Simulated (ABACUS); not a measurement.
System: zincblende GaP, space group F-43m (No. 216), 2 atoms in the primitive cell. The cell is scaled uniformly. Computed with ABACUS: PBEsol, PseudoDojo NC SR 0.4.1 PBEsol standard, no spin polarisation, no spin-orbit coupling, 8×8×8 k mesh, 1102 eV cutoff, Fermi-Dirac smearing of 0.05 eV.

At −0.5 GPa the lowest conduction levels at the points plotted lie 1.52 eV (X), 1.58 eV (L), 1.74 eV (Γ) and 2.07 eV (K) above the valence top at Γ.

> How does each level move from −4.7 GPa to 5.3 GPa?

X falls by 0.25 eV, L rises by 0.36 eV, Γ rises by 0.98 eV and K falls by 0.12 eV. Straight lines through the points have slopes of −25 at X, +36 at L, +97 at Γ and −12 at K (meV per GPa). The points bend away from straight lines by up to 0.03 eV, so these are means over the range. Going by straight lines between the points, the lowest is the one at Γ up to about −2.9 GPa, the one at L up to about −1.5 GPa and the one at X beyond. With the valence top at Γ, the lowest of these transitions turns from direct to indirect near −2.9 GPa.

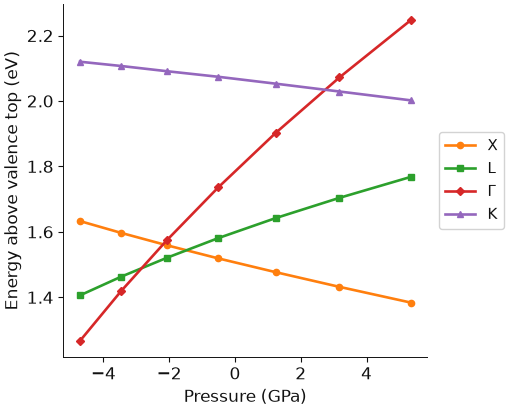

Lowest conduction level at each named k point, counted from the valence-band top at Γ.

| pressure | X (eV) | L (eV) | Γ (eV) | K (eV) | volume (Å³/atom) |
| --- | --- | --- | --- | --- | --- |
| −4.7 GPa | 1.63 | 1.41 | 1.27 | 2.12 | 21.45 |
| −3.5 GPa | 1.60 | 1.46 | 1.42 | 2.11 | 21.05 |
| −2.1 GPa | 1.56 | 1.52 | 1.57 | 2.09 | 20.65 |
| −0.5 GPa | 1.52 | 1.58 | 1.74 | 2.07 | 20.24 |
| 1.2 GPa | 1.48 | 1.64 | 1.90 | 2.05 | 19.84 |
| 3.2 GPa | 1.43 | 1.70 | 2.07 | 2.03 | 19.43 |
| 5.3 GPa | 1.38 | 1.77 | 2.25 | 2.00 | 19.03 |

Measured GaP has its conduction bottom near X; the order of its valleys hangs on the functional and the volume. LDA, GGA and most meta-GGA functionals understate gaps.

Cost: 7 timed runs behind this (PBEsol equation of state; inputs of 2 atoms) needed 4.5 to 4.8 s of wall time each (median 4.6 s), on 4 MPI ranks of Intel Xeon 6975P-C (Granite Rapids). Launch command: `OMP_NUM_THREADS=1 mpirun -np 4 abacus > log`. The hosts were shared with other jobs, which can slow a run.
